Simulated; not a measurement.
Structure data:

```cif
data_structure
_symmetry_space_group_name_H-M 'P 1'
_symmetry_Int_Tables_number 1
_cell_length_a 2.5064
_cell_length_b 2.5064
_cell_length_c 6.6168
_cell_angle_alpha 90.000
_cell_angle_beta 90.000
_cell_angle_gamma 120.000
_cell_volume 36.00
loop_
_atom_site_label
_atom_site_type_symbol
_atom_site_fract_x
_atom_site_fract_y
_atom_site_fract_z
_atom_site_occupancy
B1 B 0.33333 0.66667 0.75000 1
B2 B 0.66667 0.33333 0.25000 1
N1 N 0.33333 0.66667 0.25000 1
N2 N 0.66667 0.33333 0.75000 1
```

**What crystal do these data define?**

Chemical formula BN. Symmetry: P6_3/mmc (No. 194), primitive hexagonal lattice. Counting shared atoms by their share gives 2 B, 2 N, or 4 atoms. B bonds to three N in a trigonal planar arrangement at 1.45 Å. The N atoms are each bonded to three B in a trigonal planar arrangement at 1.45 Å. The contacts within bonding distance build BN layers parallel to (001).

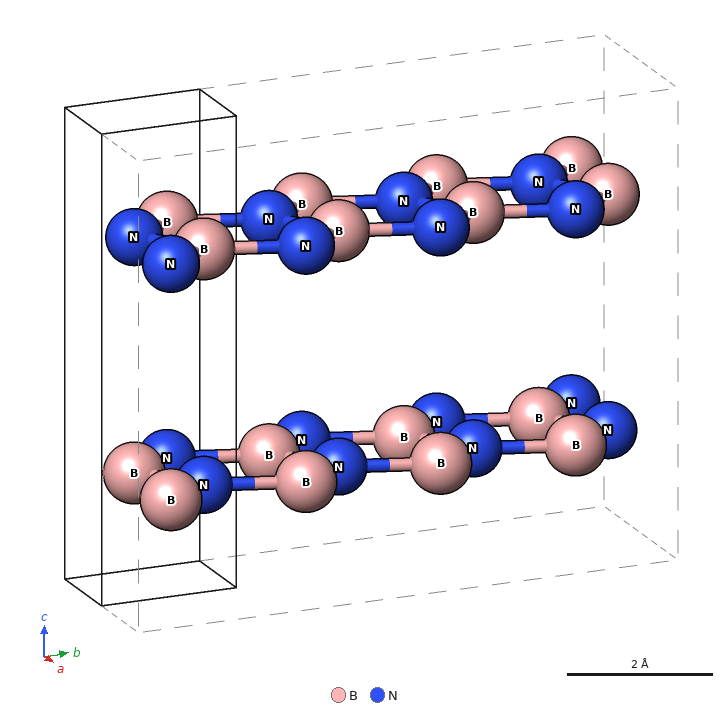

Shown here is a ball-and-stick view of the crystal, taken slightly off an axis. The solid box is one conventional unit cell, and 2×4×1 cells are shown. Colours: boron pink, nitrogen blue.

Source of the structure: a structure as deposited in the Crystallography Open Database. Earlier steps of the study, as a rule a relaxation of our own, may have changed the cell and positions, so they can lie some per cent off the listed ones. A calculation with the program used it as input.

Time and hardware: the PBE+D3(BJ) single point behind this (8 atoms in its input) took 1.8 s on 2 threads of Arm Neoverse V1, with a peak memory of 0.34 GiB. Command: `dft run input.yaml --threads 2 --pin off --max-ram 5120MiB --backend cpu --events-out ev --progress --plain --runs-dir out`. The host was shared, and the program was a development build.
